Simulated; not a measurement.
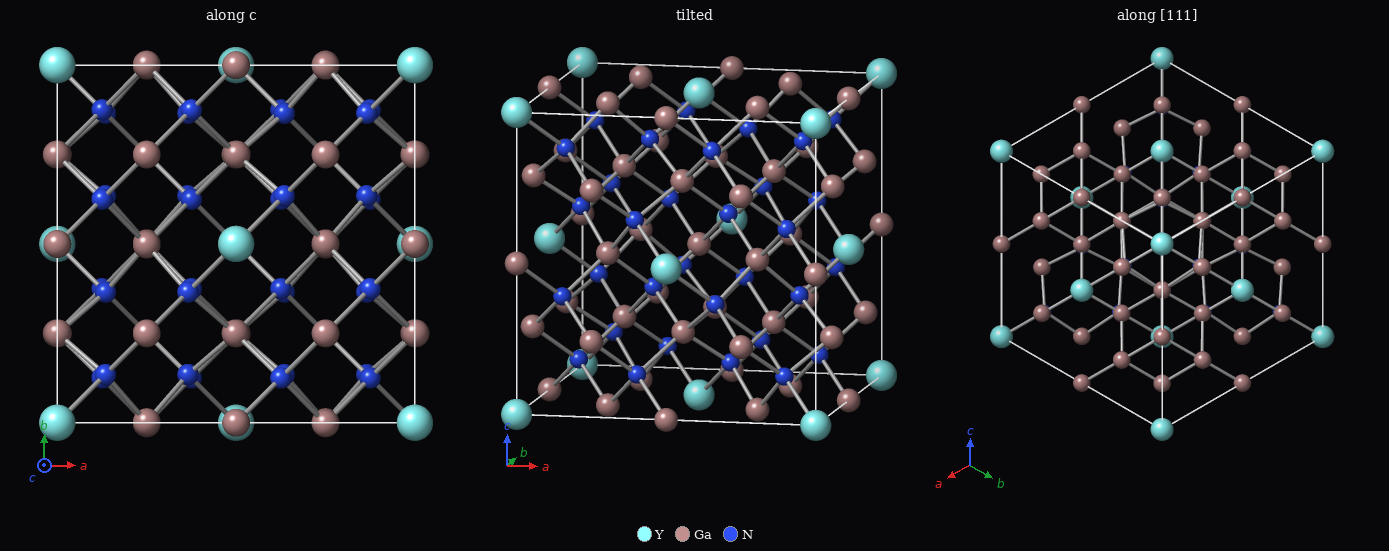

A ball-and-stick rendering, viewed along the c axis, slightly off an axis and along [111]. The edges of the conventional unit cell are marked.

The composition is YGa$_{7}$N$_{8}$.

Give the coordination environment of Ga.

Each Ga has four N in a tetrahedral arrangement.

What kind of network do the bonds form?

The bonds build a three-dimensional framework.

The structure comes from a structure listed in the Materials Project, repeated into a supercell with a point defect put in. The atoms were relaxed in a fixed cell with the program, DFT PBE, scalar-relativistic, plane waves, PAW.

Cost: the PBE relaxation behind this (16 atoms in its input) needed 10 s of wall time on 4 threads of Arm Neoverse V1, with a peak memory of 0.62 GiB. The host was shared, and the program was a development build.
